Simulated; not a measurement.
The coordinates of a crystal:

```
CELL_PARAMETERS angstrom
3.57099 0.00000 0.00000
0.00000 3.57099 0.00000
0.00000 0.00000 4.29262
ATOMIC_POSITIONS crystal
B 0.00000 0.00000 0.00000
As 0.50000 0.00000 0.25000
B 0.50000 0.50000 0.50000
As 0.00000 0.50000 0.75000
```

> Before looking at a picture, describe the arrangement of atoms.

The stoichiometry is BAs. It takes space group I-4m2 (No. 119) on a body-centred tetragonal lattice. The cell has 4 atoms, namely 2 B, 2 As. About every B there are four As in a distorted tetrahedral arrangement at 2.08 Å. Each As atom has four B in a distorted tetrahedral arrangement at 2.08 Å around it. The bonds build a three-dimensional framework.

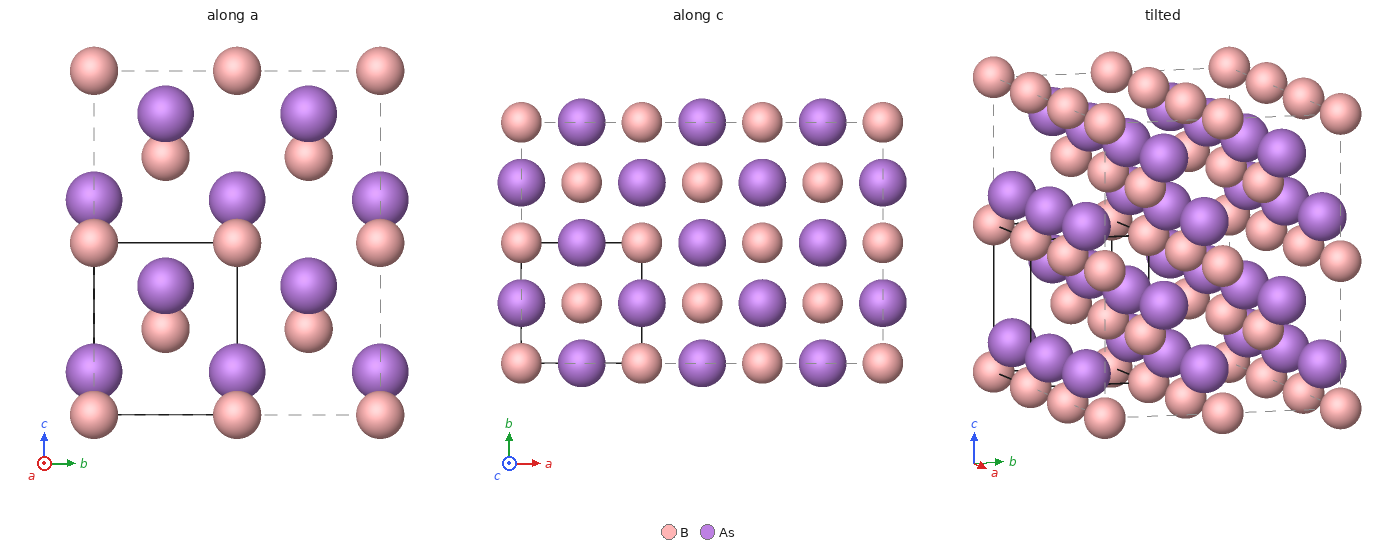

Shown here is a spheres-only view of the crystal, taken along the a axis, along the c axis and slightly off an axis. The structure is repeated 3×2×2 times; solid lines mark one conventional unit cell.

Its origin is a structure as deposited in the Crystallography Open Database. The cell was then strained or its atoms displaced on purpose. It was the input of a calculation with the program.

Time and hardware: the r2SCAN single point behind this (2 atoms in its input) took 29 s on one thread of Intel Xeon at 2.5 GHz (Skylake/Cascade Lake), with a peak memory of 0.46 GiB. The host was shared with other jobs. The program was a development build.
